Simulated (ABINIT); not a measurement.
# Effective mass calculation of NaF (part 1 of 2)

System: NaF (2 atoms in the cell).
Method: Kohn-Sham DFT of a periodic cell, LDA, PseudoDojo NC SR LDA v0.4.1 standard, no spin polarisation (ABINIT 10.8.3).

The structure derives from an entry of the Crystallography Open Database.

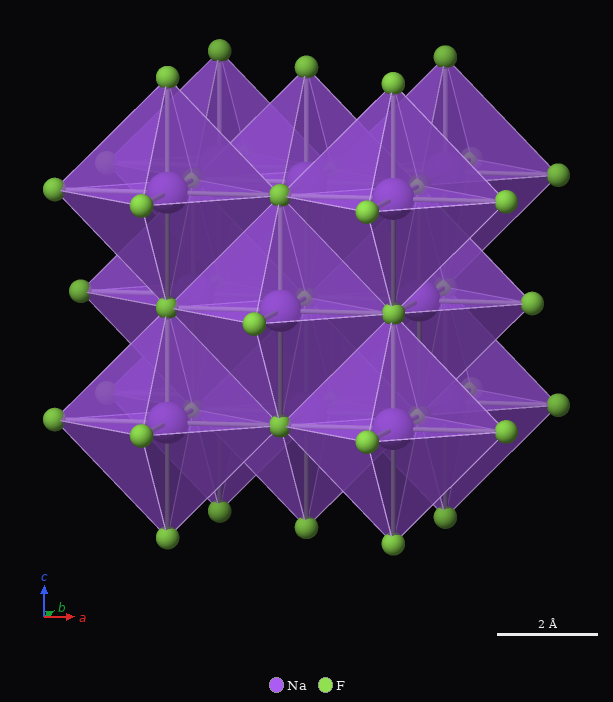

**Figure 1.** The structure (polyhedral view of the cell 4 times as large as that of the calculation, set on its symmetry axes, seen slightly off an axis; polyhedra are completed across the faces of the cell).

Results in brief

| quantity | value |
| --- | --- |
| outcome | converged |
| space group (tolerance 0.01 Å) | Fm-3m (225) |
| electrons treated | 16 |
| free energy | −1913.1606 eV |
| Fermi energy of the self-consistent step | −1.848 eV |
| pressure | −4.72 GPa |
| largest force (length of the vector) | under 0.001 eV/Å |
| hardware | 1 thread of Arm Neoverse V1, 24 GiB of memory available, shared host |

The input
```
# Datasets
ndtset 3

# Pseudopotentials
pp_dirpath "./"
pseudos "Na.upf, F.upf"

# Structure
acell 3*1.0 Angstrom
rprim
     0.0000000000     2.3200000000     2.3200000000
     2.3200000000     0.0000000000     2.3200000000
     2.3200000000     2.3200000000     0.0000000000
ntypat 2
znucl 11 9
natom 2
typat 1 2
xred
            0.0            0.0            0.0
            1/2            1/2            1/2

# Plane-wave basis
ecut 40.0

# Exchange and correlation
ixc 7

# Bands and occupations
occopt 1

# SCF cycle
nstep 80
diemac 6.0

# Output
iomode 3
prteig 0
prtebands 0

# Dataset 1: ground state
kptopt1 1
ngkpt1 7 7 7
nshiftk1 1
shiftk1 0.0 0.0 0.0
nband1 8
tolvrs1 1.0e-14
prtden1 1
prtwf1 0

# Datasets 2 and 3: the band edges
kptopt2 0
nkpt2 1
kpt2
  0.0 0.0 0.0
istwfk2 1*1
nband2 14
getden2 1
kptopt3 0
nkpt3 1
kpt3
  0.0 0.0 0.0
istwfk3 1*1
nband3 14
getden3 1

# Dataset 2: bands at fixed density
iscf2 -2
nbdbuf2 2
tolwfr2 1.0e-20
nstep2 200

# Dataset 3: effective masses
iscf3 -3
getwfk3 2
rfelfd3 2
rfdir3 1 1 1
nqpt3 1
qpt3 0.0 0.0 0.0
tolwfr3 1.0e-20
nbdbuf3 2
nstep3 200
efmas3 1
efmas_bands3 6 9
efmas_calc_dirs3 1
efmas_n_dirs3 5
efmas_dirs3
  1 0 0
  0 1 0
  0 0 1
  1 1 0
  1 1 1
efmas_ntheta3 100
prtwf3 0
prtden3 0
prtpot3 0
```

Command:
```bash
abinit run.abi > log 2>&1
```

What the program printed
```
.Version 10.8.3 of ABINIT
 DATASET    1 : space group Fm -3 m (#225); Bravais cF (face-center cubic)
================================================================================
 Values of the parameters that define the memory need for DATASET  1.
     intxc =       0    ionmov =       0      iscf =       7    lmnmax =       5
     lnmax =       5     mgfft =      36  mpssoang =       3    mqgrid =    3001
     natom =       2  nloc_mem =       1    nspden =       1   nspinor =       1
    nsppol =       1      nsym =      48    n1xccc =    2501    ntypat =       2
    occopt =       1   xclevel =       1
       mpw =        2052          nfft =       46656          nkpt =          20
================================================================================
================================================================================

 DATASET    2 : space group Fm -3 m (#225); Bravais cF (face-center cubic)
================================================================================
 Values of the parameters that define the memory need for DATASET  2.
     intxc =       0    ionmov =       0      iscf =      -2    lmnmax =       5
     lnmax =       5     mgfft =      36  mpssoang =       3    mqgrid =    3001
     natom =       2  nloc_mem =       1    nspden =       1   nspinor =       1
    nsppol =       1      nsym =      48    n1xccc =    2501    ntypat =       2
    occopt =       1   xclevel =       1
       mpw =        2085          nfft =       46656          nkpt =           1
================================================================================
================================================================================

 DATASET    3 : space group Fm -3 m (#225); Bravais cF (face-center cubic)
================================================================================
 Values of the parameters that define the memory need for DATASET  3 (RF).
     intxc =       0      iscf =      -3    lmnmax =      13     lnmax =       5
     mgfft =      36  mpssoang =       3    mqgrid =    3001     natom =       2
  nloc_mem =       1    nspden =       1   nspinor =       1    nsppol =       1
      nsym =      48    n1xccc =    2501    ntypat =       2    occopt =       1
   xclevel =       1
      nfft =       46656          nkpt =           1
================================================================================
================================================================================

--------------------------------------------------------------------------------
------------- Echo of variables that govern the present computation ------------
--------------------------------------------------------------------------------
 -outvars: echo values of preprocessed input variables --------
            acell      1.8897261259E+00  1.8897261259E+00  1.8897261259E+00 Bohr
              amu      2.29897680E+01  1.89984032E+01
           diemac      6.00000000E+00
             ecut      4.00000000E+01 Hartree
           getden1          0
           getden2          1
           getden3          1
           getwfk1          0
           getwfk2          0
           getwfk3          2
             iscf1          7
             iscf2         -2
             iscf3         -3
              ixc           7
           jdtset        1    2    3
           kptopt1          1
           kptopt2          0
           kptopt3          0
         kptrlatt        7    0    0      0    7    0      0    0    7
          kptrlen1     4.34010154E+01
          kptrlen2     3.00000000E+01
          kptrlen3     3.00000000E+01
            natom           2
            nband1          8
            nband2         14
            nband3         14
           nbdbuf1          0
           nbdbuf2          2
           nbdbuf3          2
           ndtset           3
            ngfft          36      36      36
             nkpt1         20
             nkpt2          1
             nkpt3          1
             nqpt1          0
             nqpt2          0
             nqpt3          1
            nstep1         80
            nstep2        200
            nstep3        200
             nsym          48
           ntypat           2
        optdriver1          0
        optdriver2          0
        optdriver3          1
           prtden1          1
           prtden2          1
           prtden3          0
        prtebands           0
           prteig           0
            prtwf1          0
            prtwf2          1
            prtwf3          0
           rfelfd1          0
           rfelfd2          0
           rfelfd3          2
            rprim      0.0000000000E+00  2.3200000000E+00  2.3200000000E+00
                       2.3200000000E+00  0.0000000000E+00  2.3200000000E+00
                       2.3200000000E+00  2.3200000000E+00  0.0000000000E+00
           shiftk1     0.00000000E+00  0.00000000E+00  0.00000000E+00
           shiftk2     5.00000000E-01  5.00000000E-01  5.00000000E-01
           shiftk3     5.00000000E-01  5.00000000E-01  5.00000000E-01
          spgroup         225
           tolvrs1     1.00000000E-14
           tolvrs2     0.00000000E+00
           tolvrs3     0.00000000E+00
           tolwfr1     0.00000000E+00
           tolwfr2     1.00000000E-20
           tolwfr3     1.00000000E-20
            typat      1  2
           useylm1          0
           useylm2          0
           useylm3          1
           xangst      0.0000000000E+00  0.0000000000E+00  0.0000000000E+00
                       2.3200000000E+00  2.3200000000E+00  2.3200000000E+00
            xcart      0.0000000000E+00  0.0000000000E+00  0.0000000000E+00
                       4.3841646121E+00  4.3841646121E+00  4.3841646121E+00
             xred      0.0000000000E+00  0.0000000000E+00  0.0000000000E+00
                       5.0000000000E-01  5.0000000000E-01  5.0000000000E-01
            znucl       11.00000    9.00000

================================================================================

 chkinp: Checking input parameters for consistency, jdtset=   1.

 chkinp: Checking input parameters for consistency, jdtset=   2.

 chkinp: Checking input parameters for consistency, jdtset=   3.

================================================================================
== DATASET  1 ==================================================================

--- !DatasetInfo
iteration_state: {dtset: 1, }
dimensions: {natom: 2, nkpt: 20, mband: 8, nsppol: 1, nspinor: 1, nspden: 1, mpw: 2052, }
cutoff_energies: {ecut:  40.0, pawecutdg:  -1.0, }
electrons: {nelect:   1.60000000E+01, charge:   0.00000000E+00, occopt:   1.00000000E+00, tsmear:   1.00000000E-02, }
meta: {optdriver: 0, ionmov: 0, optcell: 0, iscf: 7, paral_kgb: 0, }
...

 Exchange-correlation functional for the present dataset will be:
  LDA: Perdew-Wang 92 LSD fit to Ceperley-Alder data - ixc=7
  J.P.Perdew and Y.Wang, PRB 45, 13244 (1992)

 Real(R)+Recip(G) space primitive vectors, cartesian coordinates (Bohr,Bohr^-1):
 R(1)=  0.0000000  4.3841646  4.3841646  G(1)= -0.1140468  0.1140468  0.1140468
 R(2)=  4.3841646  0.0000000  4.3841646  G(2)=  0.1140468 -0.1140468  0.1140468
 R(3)=  4.3841646  4.3841646  0.0000000  G(3)=  0.1140468  0.1140468 -0.1140468
 Unit cell volume ucvol=  1.6853517E+02 bohr^3
 Angles (23,13,12)=  6.00000000E+01  6.00000000E+01  6.00000000E+01 degrees

 getcut: wavevector=  0.0000  0.0000  0.0000  ngfft=  36  36  36
         ecut(hartree)=     40.000   => boxcut(ratio)=   2.03941

--- Pseudopotential description ------------------------------------------------
- pspini: atom type   1  psp file is ./Na.upf
  11.00000   9.00000  180309                  znucl, zion, pspdat
12 -1012 1 -1 1968                            pspcod,pspxc,lmax,lloc,mmax
     nproj     2     2     0

- pspini: atom type   2  psp file is ./F.upf
   9.00000   7.00000  201202                  znucl, zion, pspdat
12 -1012 2 -1 824                             pspcod,pspxc,lmax,lloc,mmax
     nproj     2     2     1

   2.29111293E+02                                ecore*ucvol(ha*bohr**3)
--------------------------------------------------------------------------------

================================================================================

--- !BeginCycle
iteration_state: {dtset: 1, }
solver: {iscf: 7, nstep: 80, nline: 4, wfoptalg: 0, }
tolerances: {tolvrs: 1.00E-14, }
...

     iter   Etot(hartree)      deltaE(h)  residm     vres2
 ETOT  1  -70.178766948664    -7.018E+01 2.313E-01 9.420E+01
 ETOT  2  -70.298364894670    -1.196E-01 5.991E-04 2.433E+01
 ETOT  3  -70.304839543158    -6.475E-03 1.642E-04 1.097E+01
 ETOT  4  -70.305048675453    -2.091E-04 8.414E-04 1.060E+01
 ETOT  5  -70.307341515198    -2.293E-03 1.479E-04 5.909E-02
 ETOT  6  -70.307355271219    -1.376E-05 1.460E-06 5.977E-03
 ETOT  7  -70.307356420958    -1.150E-06 1.779E-07 4.748E-05
 ETOT  8  -70.307356430821    -9.863E-09 1.126E-09 7.375E-09
 ETOT  9  -70.307356430820     3.979E-13 5.099E-13 2.481E-08
 ETOT 10  -70.307356430831    -1.087E-11 5.803E-13 1.115E-11
 ETOT 11  -70.307356430828     2.686E-12 2.615E-16 1.325E-13
 ETOT 12  -70.307356430831    -2.686E-12 2.251E-18 2.079E-14
 ETOT 13  -70.307356430827     4.007E-12 3.718E-19 1.350E-17

 At SCF step   13       vres2   =  1.35E-17 < tolvrs=  1.00E-14 =>converged.

 Cartesian components of stress tensor (hartree/bohr^3)
  sigma(1 1)=  1.60260786E-04  sigma(3 2)=  0.00000000E+00
  sigma(2 2)=  1.60260786E-04  sigma(3 1)=  0.00000000E+00
  sigma(3 3)=  1.60260786E-04  sigma(2 1)=  0.00000000E+00

--- !ResultsGS
iteration_state: {dtset: 1, }
comment   : Summary of ground state results
lattice_vectors:
- [  0.0000000,   4.3841646,   4.3841646, ]
- [  4.3841646,   0.0000000,   4.3841646, ]
- [  4.3841646,   4.3841646,   0.0000000, ]
lattice_lengths: [   6.20015,    6.20015,    6.20015, ]
lattice_angles: [ 60.000,  60.000,  60.000, ] # degrees, (23, 13, 12)
lattice_volume:   1.6853517E+02
convergence: {deltae:  4.007E-12, res2:  1.350E-17, residm:  3.718E-19, diffor: null, }
etotal    :  -7.03073564E+01
entropy   :   0.00000000E+00
fermie    :  -6.79068895E-02
cartesian_stress_tensor: # hartree/bohr^3
- [  1.60260786E-04,   0.00000000E+00,   0.00000000E+00, ]
- [  0.00000000E+00,   1.60260786E-04,   0.00000000E+00, ]
- [  0.00000000E+00,   0.00000000E+00,   1.60260786E-04, ]
pressure_GPa:  -4.7150E+00
xred      :
- [  0.0000E+00,   0.0000E+00,   0.0000E+00, Na]
- [  5.0000E-01,   5.0000E-01,   5.0000E-01,  F]
cartesian_forces: # hartree/bohr
- [ -0.00000000E+00,  -0.00000000E+00,  -0.00000000E+00, ]
- [ -0.00000000E+00,  -0.00000000E+00,  -0.00000000E+00, ]
force_length_stats: {min:   0.00000000E+00, max:   0.00000000E+00, mean:   0.00000000E+00, }
...

 Integrated electronic density in atomic spheres:
 ------------------------------------------------
 Atom  Sphere_radius  Integrated_density
    1        2.00000          7.96206746
    2        2.00000          7.00554884
================================================================================

 ----iterations are completed or convergence reached----

 Mean square residual over all n,k,spin=   85.279E-21; max=  37.182E-20
 reduced coordinates (array xred) for    2 atoms
       0.000000000000      0.000000000000      0.000000000000
       0.500000000000      0.500000000000      0.500000000000
 rms dE/dt=  0.0000E+00; max dE/dt=  0.0000E+00; dE/dt below (all hartree)
    1       0.000000000000      0.000000000000      0.000000000000
    2       0.000000000000      0.000000000000      0.000000000000

 cartesian coordinates (angstrom) at end:
    1      0.00000000000000     0.00000000000000     0.00000000000000
    2      2.32000000000000     2.32000000000000     2.32000000000000

 cartesian forces (hartree/bohr) at end:
    1     -0.00000000000000    -0.00000000000000    -0.00000000000000
    2     -0.00000000000000    -0.00000000000000    -0.00000000000000
 frms,max,avg= 0.0000000E+00 0.0000000E+00   0.000E+00  0.000E+00  0.000E+00 h/b

 cartesian forces (eV/Angstrom) at end:
    1     -0.00000000000000    -0.00000000000000    -0.00000000000000
    2     -0.00000000000000    -0.00000000000000    -0.00000000000000
 frms,max,avg= 0.0000000E+00 0.0000000E+00   0.000E+00  0.000E+00  0.000E+00 e/A
 length scales=  1.889726125908  1.889726125908  1.889726125908 bohr
              =  1.000000000000  1.000000000000  1.000000000000 angstroms
 Fermi (or HOMO) energy (hartree) =  -0.06791   Average Vxc (hartree)=  -0.36297
 Eigenvalues (hartree) for nkpt=  20  k points:
 kpt#   1, nband=  8, wtk=  0.00292, kpt=  0.0000  0.0000  0.0000 (reduced coord)
  -1.77054   -0.75857   -0.75857   -0.75857   -0.75518   -0.06791   -0.06791   -0.06791
 prteigrs : prtvol=0 or 1, do not print more k-points.

--- !EnergyTerms
iteration_state     : {dtset: 1, }
comment             : Components of total free energy in Hartree
kinetic             :  4.39493551930343E+01
hartree             :  2.25512387838986E+01
xc                  : -1.21272310540496E+01
Ewald energy        : -4.18174542933785E+01
psp_core            :  1.35942716484634E+00
local_psp           : -6.66361051493233E+01
non_local_psp       : -1.75865870758549E+01
total_energy        : -7.03073564308270E+01
total_energy_eV     : -1.91316063177309E+03
band_energy         : -1.01480471666868E+01
...

 Cartesian components of stress tensor (hartree/bohr^3)
  sigma(1 1)=  1.60260786E-04  sigma(3 2)=  0.00000000E+00
  sigma(2 2)=  1.60260786E-04  sigma(3 1)=  0.00000000E+00
  sigma(3 3)=  1.60260786E-04  sigma(2 1)=  0.00000000E+00

-Cartesian components of stress tensor (GPa)         [Pressure= -4.7150E+00 GPa]
- sigma(1 1)=  4.71503511E+00  sigma(3 2)=  0.00000000E+00
- sigma(2 2)=  4.71503511E+00  sigma(3 1)=  0.00000000E+00
- sigma(3 3)=  4.71503511E+00  sigma(2 1)=  0.00000000E+00

================================================================================
== DATASET  2 ==================================================================
```
